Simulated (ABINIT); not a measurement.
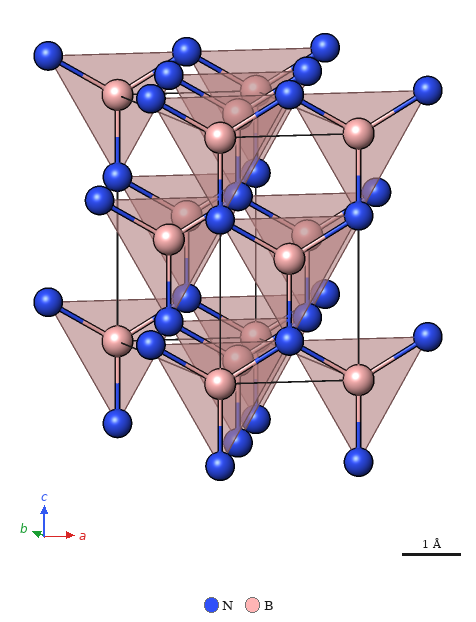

The structure (polyhedral view of the cell 4 times as large as that of the calculation, set on its symmetry axes, seen slightly off an axis; polyhedra are completed across the faces of the cell).

**BN: dielectric calculation (part 1 of 2)**

- system: BN (Fmm2, 2 atoms in the cell)
- method: Kohn-Sham DFT of a periodic cell, PBE, PseudoDojo NC SR PBE v0.5 stringent, no spin polarisation (ABINIT 10.8.3)

The structure derives from a Materials Project entry.

**What the program printed**
```
.Version 10.8.3 of ABINIT
 DATASET    1 : space group Fm m 2 (# 42); Bravais oF (face-center ortho.)
================================================================================
 Values of the parameters that define the memory need for DATASET  1.
     intxc =       0    ionmov =       0      iscf =       7    lmnmax =       4
     lnmax =       4     mgfft =      45  mpssoang =       2    mqgrid =    3001
     natom =       2  nloc_mem =       1    nspden =       1   nspinor =       1
    nsppol =       1      nsym =       4    n1xccc =    2501    ntypat =       2
    occopt =       1   xclevel =       2
       mpw =        1343          nfft =       91125          nkpt =          95
================================================================================
================================================================================

 DATASET    2 : space group Fm m 2 (# 42); Bravais oF (face-center ortho.)
================================================================================
 Values of the parameters that define the memory need for DATASET  2 (RF).
     intxc =       0      iscf =      -3    lmnmax =       4     lnmax =       4
     mgfft =      45  mpssoang =       2    mqgrid =    3001     natom =       2
  nloc_mem =       1    nspden =       1   nspinor =       1    nsppol =       1
      nsym =       4    n1xccc =    2501    ntypat =       2    occopt =       1
   xclevel =       2
      nfft =       91125          nkpt =         260
================================================================================
================================================================================

 DATASET    3 : space group Fm m 2 (# 42); Bravais oF (face-center ortho.)
================================================================================
 Values of the parameters that define the memory need for DATASET  3 (RF).
     intxc =       0      iscf =       7    lmnmax =       4     lnmax =       4
     mgfft =      45  mpssoang =       2    mqgrid =    3001     natom =       2
  nloc_mem =       1    nspden =       1   nspinor =       1    nsppol =       1
      nsym =       4    n1xccc =    2501    ntypat =       2    occopt =       1
   xclevel =       2
      nfft =       91125          nkpt =         260
================================================================================
================================================================================

--------------------------------------------------------------------------------
------------- Echo of variables that govern the present computation ------------
--------------------------------------------------------------------------------
 -outvars: echo values of preprocessed input variables --------
            acell      1.8897261259E+00  1.8897261259E+00  1.8897261259E+00 Bohr
              amu      1.40067400E+01  1.08110000E+01
          chkprim           0
      chksymtnons           0
           diemac      6.00000000E+00
             ecut      3.60000000E+01 Hartree
           getddk1          0
           getddk2          0
           getddk3          2
           getwfk1          0
           getwfk2          1
           getwfk3          1
             iscf1          7
             iscf2         -3
             iscf3          7
                       outvar_i_n : Printing only first  50 k-points.
              ixc          11
           jdtset        1    2    3
                       outvar_i_n : Printing only first  50 k-points.
           kptopt1          1
           kptopt2          2
           kptopt3          2
         kptrlatt        8    0    0      0    8    0      0    0    8
          kptrlen      3.78203173E+01
            natom           2
            nband1          4
            nband2          4
            nband3          4
           ndtset           3
            ngfft          45      45      45
             nkpt1         95
             nkpt2        260
             nkpt3        260
             nqpt1          0
             nqpt2          1
             nqpt3          1
            nstep          80
             nsym           4
           ntypat           2
        optdriver1          0
        optdriver2          1
        optdriver3          1
           prtden           0
        prtebands           0
           prteig           0
            prtwf1          1
            prtwf2          1
            prtwf3          0
           rfelfd1          0
           rfelfd2          2
           rfelfd3          3
            rprim      0.0000000000E+00  3.4953158300E+00  2.1660912400E+00
                       1.2516321000E+00  0.0000000000E+00  2.1660912400E+00
                       1.2516321000E+00  3.4953158300E+00  0.0000000000E+00
          spgroup          42
           tolsym      1.00000000E-06
           tolvrs1     1.00000000E-15
           tolvrs2     0.00000000E+00
           tolvrs3     1.00000000E-08
           tolwfr1     0.00000000E+00
           tolwfr2     1.00000000E-18
           tolwfr3     0.00000000E+00
            typat      1  2
                       outvars : Printing only first  50 k-points.
           xangst      1.2516321000E+00  3.4953158300E+00  2.8880552554E+00
                       1.2516321000E+00  3.4953158300E+00  2.1076067765E-04
            xcart      2.3652418794E+00  6.6051896423E+00  5.4576334692E+00
                       2.3652418794E+00  6.6051896423E+00  3.9827995887E-04
             xred      6.6665134000E-01  6.6665134000E-01  3.3334866000E-01
                       4.8650000000E-05  4.8650000000E-05  9.9995135000E-01
            znucl        7.00000    5.00000

================================================================================

 chkinp: Checking input parameters for consistency, jdtset=   1.

 chkinp: Checking input parameters for consistency, jdtset=   2.

 chkinp: Checking input parameters for consistency, jdtset=   3.

================================================================================
== DATASET  1 ==================================================================

--- !DatasetInfo
iteration_state: {dtset: 1, }
dimensions: {natom: 2, nkpt: 95, mband: 4, nsppol: 1, nspinor: 1, nspden: 1, mpw: 1343, }
cutoff_energies: {ecut:  36.0, pawecutdg:  -1.0, }
electrons: {nelect:   8.00000000E+00, charge:   0.00000000E+00, occopt:   1.00000000E+00, tsmear:   1.00000000E-02, }
meta: {optdriver: 0, ionmov: 0, optcell: 0, iscf: 7, paral_kgb: 0, }
...

 Exchange-correlation functional for the present dataset will be:
  GGA: Perdew-Burke-Ernzerhof functional - ixc=11
  J.P.Perdew, K.Burke, M.Ernzerhof, PRL 77, 3865 (1996)

 Real(R)+Recip(G) space primitive vectors, cartesian coordinates (Bohr,Bohr^-1):
 R(1)=  0.0000000  6.6051896  4.0933192  G(1)= -0.2113949  0.0756981  0.1221503
 R(2)=  2.3652419  0.0000000  4.0933192  G(2)=  0.2113949 -0.0756981  0.1221503
 R(3)=  2.3652419  6.6051896  0.0000000  G(3)=  0.2113949  0.0756981 -0.1221503
 Unit cell volume ucvol=  1.2789880E+02 bohr^3
 Angles (23,13,12)=  8.02896252E+01  3.68458221E+01  6.28645528E+01 degrees

 getcut: wavevector=  0.0000  0.0000  0.0000  ngfft=  45  45  45
         ecut(hartree)=     36.000   => boxcut(ratio)=   2.09653

--- Pseudopotential description ------------------------------------------------
- pspini: atom type   1  psp file is ./N.upf
   7.00000   5.00000  171031                  znucl, zion, pspdat
12 -101130 1 -1 1058                          pspcod,pspxc,lmax,lloc,mmax
     nproj     2     2

- pspini: atom type   2  psp file is ./B.upf
   5.00000   3.00000  171031                  znucl, zion, pspdat
12 -101130 1 -1 1534                          pspcod,pspxc,lmax,lloc,mmax
     nproj     2     2

   6.87857989E+01                                ecore*ucvol(ha*bohr**3)
--------------------------------------------------------------------------------

================================================================================

--- !BeginCycle
iteration_state: {dtset: 1, }
solver: {iscf: 7, nstep: 80, nline: 4, wfoptalg: 0, }
tolerances: {tolvrs: 1.00E-15, }
...

     iter   Etot(hartree)      deltaE(h)  residm     vres2
 ETOT  1  -13.334209926102    -1.333E+01 2.424E-01 9.739E+02
 ETOT  2  -13.372495940458    -3.829E-02 2.684E-04 2.936E+02
 ETOT  3  -13.404856593778    -3.236E-02 8.111E-04 3.161E+01
 ETOT  4  -13.407672781427    -2.816E-03 5.189E-05 2.885E-01
 ETOT  5  -13.407680926832    -8.145E-06 2.076E-06 1.090E-02
 ETOT  6  -13.407681269530    -3.427E-07 8.649E-09 6.707E-04
 ETOT  7  -13.407681333280    -6.375E-08 1.328E-09 4.462E-06
 ETOT  8  -13.407681333730    -4.498E-10 1.609E-11 7.981E-08
 ETOT  9  -13.407681333738    -8.303E-12 7.906E-13 1.808E-09
 ETOT 10  -13.407681333739    -3.340E-13 2.390E-14 7.324E-11
 ETOT 11  -13.407681333738     3.304E-13 6.204E-16 3.349E-12
 ETOT 12  -13.407681333738    -9.237E-14 1.263E-17 1.149E-13
 ETOT 13  -13.407681333738     1.776E-15 3.623E-19 1.576E-15
 ETOT 14  -13.407681333738    -1.137E-13 3.447E-20 4.334E-17

 At SCF step   14       vres2   =  4.33E-17 < tolvrs=  1.00E-15 =>converged.

 Cartesian components of stress tensor (hartree/bohr^3)
  sigma(1 1)= -9.97900241E-05  sigma(3 2)=  0.00000000E+00
  sigma(2 2)= -4.09768079E-05  sigma(3 1)=  0.00000000E+00
  sigma(3 3)= -1.01401037E-04  sigma(2 1)=  0.00000000E+00

--- !ResultsGS
iteration_state: {dtset: 1, }
comment   : Summary of ground state results
lattice_vectors:
- [  0.0000000,   6.6051896,   4.0933192, ]
- [  2.3652419,   0.0000000,   4.0933192, ]
- [  2.3652419,   6.6051896,   0.0000000, ]
lattice_lengths: [   7.77070,    4.72754,    7.01590, ]
lattice_angles: [ 80.290,  36.846,  62.865, ] # degrees, (23, 13, 12)
lattice_volume:   1.2789880E+02
convergence: {deltae: -1.137E-13, res2:  4.334E-17, residm:  3.447E-20, diffor: null, }
etotal    :  -1.34076813E+01
entropy   :   0.00000000E+00
fermie    :   9.23261204E-02
cartesian_stress_tensor: # hartree/bohr^3
- [ -9.97900241E-05,   0.00000000E+00,   0.00000000E+00, ]
- [  0.00000000E+00,  -4.09768079E-05,   0.00000000E+00, ]
- [  0.00000000E+00,   0.00000000E+00,  -1.01401037E-04, ]
pressure_GPa:   2.3749E+00
xred      :
- [  6.6665E-01,   6.6665E-01,   3.3335E-01,  N]
- [  4.8650E-05,   4.8650E-05,   9.9995E-01,  B]
cartesian_forces: # hartree/bohr
- [  1.17849756E-20,  -4.08037977E-21,  -1.87694030E-04, ]
- [ -1.17849756E-20,   4.08037977E-21,   1.87694030E-04, ]
force_length_stats: {min:   1.87694030E-04, max:   1.87694030E-04, mean:   1.87694030E-04, }
...

 Integrated electronic density in atomic spheres:
 ------------------------------------------------
 Atom  Sphere_radius  Integrated_density
    1        2.00000          5.76423839
    2        2.00000          3.50721300
================================================================================

 ----iterations are completed or convergence reached----

 Mean square residual over all n,k,spin=   32.113E-22; max=  34.470E-21
 reduced coordinates (array xred) for    2 atoms
       0.666651340000      0.666651340000      0.333348660000
       0.000048650000      0.000048650000      0.999951350000
 rms dE/dt=  6.2731E-04; max dE/dt=  7.6830E-04; dE/dt below (all hartree)
    1       0.000768299595      0.000768299595      0.000000000000
    2      -0.000768283564     -0.000768283564      0.000000000000

 cartesian coordinates (angstrom) at end:
    1      1.25163210000000     3.49531583000000     2.88805525541652
    2      1.25163210000000     3.49531583000000     0.00021076067765

 cartesian forces (hartree/bohr) at end:
    1      0.00000000000000    -0.00000000000000    -0.00018769403034
    2     -0.00000000000000     0.00000000000000     0.00018769403034
 frms,max,avg= 1.0836520E-04 1.8769403E-04   0.000E+00  0.000E+00 -1.958E-09 h/b

 cartesian forces (eV/Angstrom) at end:
    1      0.00000000000000    -0.00000000000000    -0.00965161509962
    2     -0.00000000000000     0.00000000000000     0.00965161509962
 frms,max,avg= 5.5723626E-03 9.6516151E-03   0.000E+00  0.000E+00 -1.007E-07 e/A
 length scales=  1.889726125908  1.889726125908  1.889726125908 bohr
              =  1.000000000000  1.000000000000  1.000000000000 angstroms
 Fermi (or HOMO) energy (hartree) =   0.09233   Average Vxc (hartree)=  -0.35987
 Eigenvalues (hartree) for nkpt=  95  k points:
 kpt#   1, nband=  4, wtk=  0.00195, kpt=  0.0000  0.0000  0.0000 (reduced coord)
  -0.56456   -0.07316    0.03885    0.03910
 prteigrs : prtvol=0 or 1, do not print more k-points.

--- !EnergyTerms
iteration_state     : {dtset: 1, }
comment             : Components of total free energy in Hartree
kinetic             :  9.36739403141483E+00
hartree             :  4.51514533081950E+00
xc                  : -4.33653118272671E+00
Ewald energy        : -8.60977015582790E+00
psp_core            :  5.37814274914157E-01
local_psp           : -1.38114414887567E+01
non_local_psp       : -1.07029214357568E+00
total_energy        : -1.34076813337385E+01
total_energy_eV     : -3.64841595435388E+02
band_energy         : -1.39361667458473E+00
...

 Cartesian components of stress tensor (hartree/bohr^3)
  sigma(1 1)= -9.97900241E-05  sigma(3 2)=  0.00000000E+00
  sigma(2 2)= -4.09768079E-05  sigma(3 1)=  0.00000000E+00
  sigma(3 3)= -1.01401037E-04  sigma(2 1)=  0.00000000E+00

-Cartesian components of stress tensor (GPa)         [Pressure=  2.3749E+00 GPa]
- sigma(1 1)= -2.93592387E+00  sigma(3 2)=  0.00000000E+00
- sigma(2 2)= -1.20557931E+00  sigma(3 1)=  0.00000000E+00
- sigma(3 3)= -2.98332149E+00  sigma(2 1)=  0.00000000E+00

================================================================================
== DATASET  2 ==================================================================

--- !DatasetInfo
iteration_state: {dtset: 2, }
dimensions: {natom: 2, nkpt: 260, mband: 4, nsppol: 1, nspinor: 1, nspden: 1, mpw: 1343, }
cutoff_energies: {ecut:  36.0, pawecutdg:  -1.0, }
electrons: {nelect:   8.00000000E+00, charge:   0.00000000E+00, occopt:   1.00000000E+00, tsmear:   1.00000000E-02, }
meta: {optdriver: 1, rfelfd: 2, }
...

 mkfilename : getwfk/=0, take file _WFK from output of DATASET   1.

 Exchange-correlation functional for the present dataset will be:
  GGA: Perdew-Burke-Ernzerhof functional - ixc=11
  J.P.Perdew, K.Burke, M.Ernzerhof, PRL 77, 3865 (1996)

 Real(R)+Recip(G) space primitive vectors, cartesian coordinates (Bohr,Bohr^-1):
 R(1)=  0.0000000  6.6051896  4.0933192  G(1)= -0.2113949  0.0756981  0.1221503
 R(2)=  2.3652419  0.0000000  4.0933192  G(2)=  0.2113949 -0.0756981  0.1221503
 R(3)=  2.3652419  6.6051896  0.0000000  G(3)=  0.2113949  0.0756981 -0.1221503
 Unit cell volume ucvol=  1.2789880E+02 bohr^3
 Angles (23,13,12)=  8.02896252E+01  3.68458221E+01  6.28645528E+01 degrees
 setup1 : take into account q-point for computing boxcut.
```
